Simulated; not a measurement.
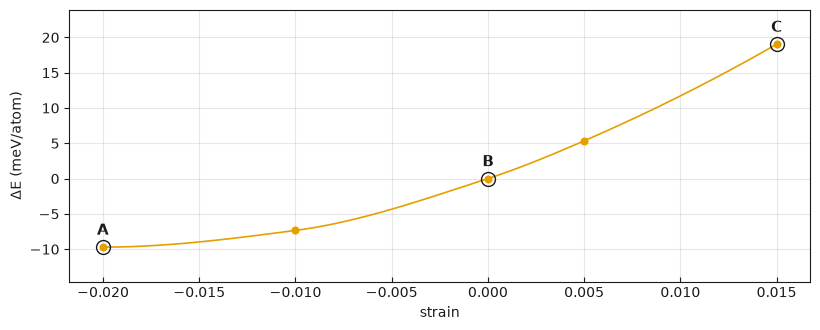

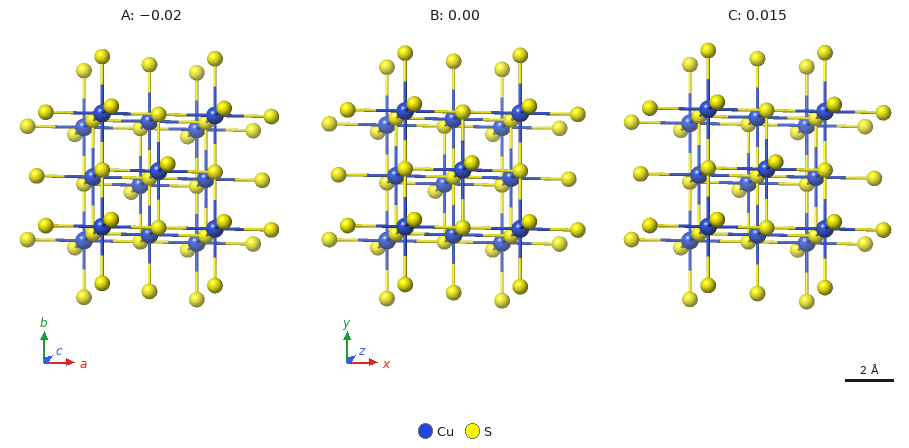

A scan of crystalline CuS (Fm-3m): the cell is strained equally along x and y, with the atoms kept at their fractional coordinates. x, y and z are the Cartesian axes of the input. The lettered frames are marked on the plot. The picture is a ball-and-stick view of the conventional cell (4 times the calculation's cell), seen along the c axis, with a slight tilt. Lengths and directions refer to the drawn axes.

These are results of DFT PBEsol, scalar-relativistic, plane waves, PAW, not measurements. (plane-wave cutoff 420 eV; k-point mesh 16 × 16 × 16; occupations gaussian; smearing width 0.15 eV; no spin polarisation). Energies (free energies at the smearing named) are counted from the cell as listed in its source, which wasn't relaxed.

Question: Describe the profile.

Answer: The lowest computed point lies at the strain −0.02 (−9.7 meV/atom). At the ends of the scan the energy is −9.7 meV/atom (−0.02) and 19.0 meV/atom (0.015). The unrelaxed reference is under a pressure of −5.3 GPa, which tilts the curve. The distortion takes the space group from Fm-3m to I4/mmm. At the strain −0.02 the cell of the drawing goes a 4.880 → 4.782 Å, b 4.880 → 4.782 Å.

Timing: 5 of the runs behind this (PBEsol single point; inputs of 2 atoms) took 4.1 to 9.6 s of wall time each (median 9.3 s), on one thread (processor not recorded). The program was a development build.
